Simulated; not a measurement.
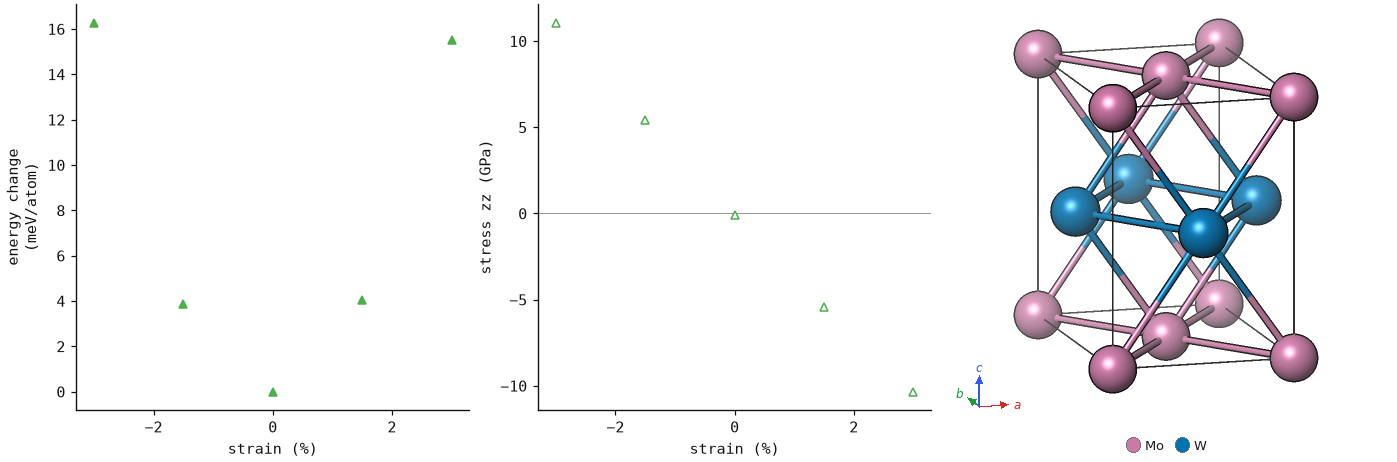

The picture above shows the energy change and stress zz against strain for MoW, space group Cmmm (No. 65). The cell is drawn beside the plot.

Cell as given: a = 3.142 Å, b = 4.444 Å, c = 4.444 Å, α = 90.00°, β = 90.00°, γ = 90.00°; 4 atoms.

Method: energy, stress and cell of a relaxed crystal along a series of strains, atoms and what the cell freedom names relaxed within the symmetry; stress is positive in compression; plane waves with PAW datasets, Γ-centred k mesh; energies extrapolated to zero smearing. Level: PBEsol, no spin polarisation.

- wave cutoff: 420 eV
- k mesh: 14×10×10
- occupations: Gaussian
- smearing width: 0.1 eV
- strain kind: uniaxial along c
- cell freedom: lengths a and b free, angles held

> Does the undistorted structure sit at the bottom of the curve?

Yes: the energy rises on both sides of the starting structure, which is therefore a minimum along this path.

> How does the stress zz vary with strain?

It falls from 11.07 GPa at strain −3.0 % to −10.34 GPa at 3.0 %, and changes sign near 0.0 %.

Note: given cell holds a small stress on this mesh.

Wall times with 4 atoms in the input: PBEsol single point, 24 s; PBEsol cell relaxation (4 runs), 2 to 2.8 min each. They ran on one thread (processor not recorded). This isn't a like-for-like benchmark. The program was a development build.
